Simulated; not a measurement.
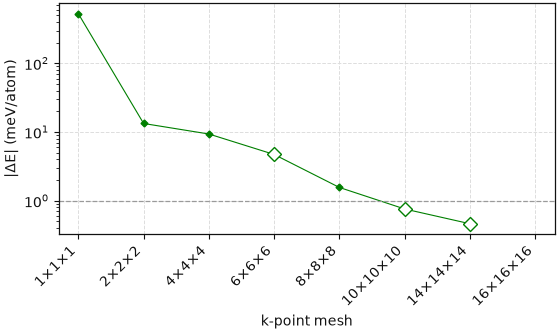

Scan of the k-point mesh.
The run: TiCo3 (Pm-3m, 4 atoms in the cell), by DFT PBEsol, scalar-relativistic, plane waves, PAW; cutoff 420 eV, Gaussian smearing of 0.1 eV, collinear spins.
ΔE is the free energy less its value at the densest setting, 16×16×16.
Dashed lines or grey bands mark the tolerance: 1 meV/atom.
On logarithmic panels, open markers lie below the reference value and filled ones above.

> What is enough for the free energy to 1 meV/atom?

The free energy is within 1 meV/atom of the densest setting's value from 10×10×10 on. It is off by 530 meV/atom at 1×1×1, 9.3 meV/atom at 4×4×4 and 1.6 meV/atom at 8×8×8. The system is metallic at this level.

Run times: 8 timed runs behind this (PBEsol single point; inputs of 4 atoms) took 1.5 to 36 s of wall time each (median 6.9 s), on one thread of Intel Xeon 6975P-C (Granite Rapids). The hosts were shared with other jobs. The program was a development build.
